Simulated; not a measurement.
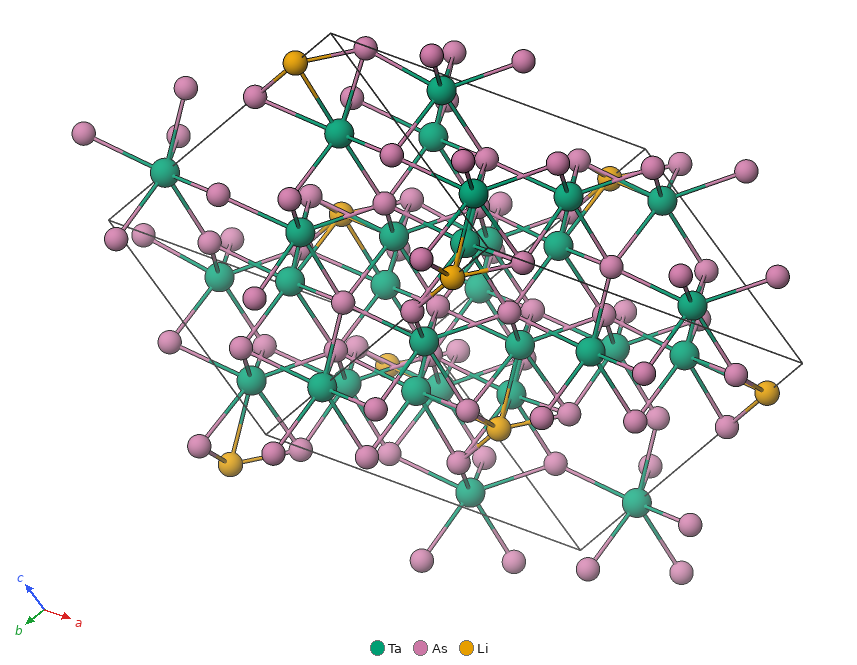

View from a general direction, drawn as a ball-and-stick model. The frame is the conventional unit cell; atoms at its boundary are shown with their periodic copies. Some atoms of the next cells are drawn as well. Cell: a = 10.843 Å, b = 11.582 Å, c = 7.667 Å, α = 90.00°, β = 135.00°, γ = 90.00°.

Describe the arrangement of the atoms.

The material is LiTa₁₀As₁₀. The atoms follow space group C2 (No. 5); the Bravais lattice is base-centred monoclinic. Atoms per cell: 42 (2 Li, 20 Ta, 20 As). About every Li there are six Ta and three As (about 2.6 Å to Ta, 2.1 Å to As). Not all metal-metal contacts are counted. Counting contacts within bonding distance, the coordination numbers are Ta 6 to 7 (mean 6.6) and As 6 to 7 (mean 6.3). Not all metal-metal contacts are counted. The bonds build a three-dimensional framework.

The cell started as a structure listed in the Materials Project, repeated into a supercell with a point defect put in. The atoms were relaxed in a fixed cell with DFT PBEsol, scalar-relativistic, plane waves, PAW.

Timing: the PBEsol relaxation behind this (21 atoms in its input) took 18 min (wall time) on 4 threads of virtual AMD Turin (Zen 5), with a peak memory of 3.2 GiB. The host was shared, so the time is rough. The program was a development build.
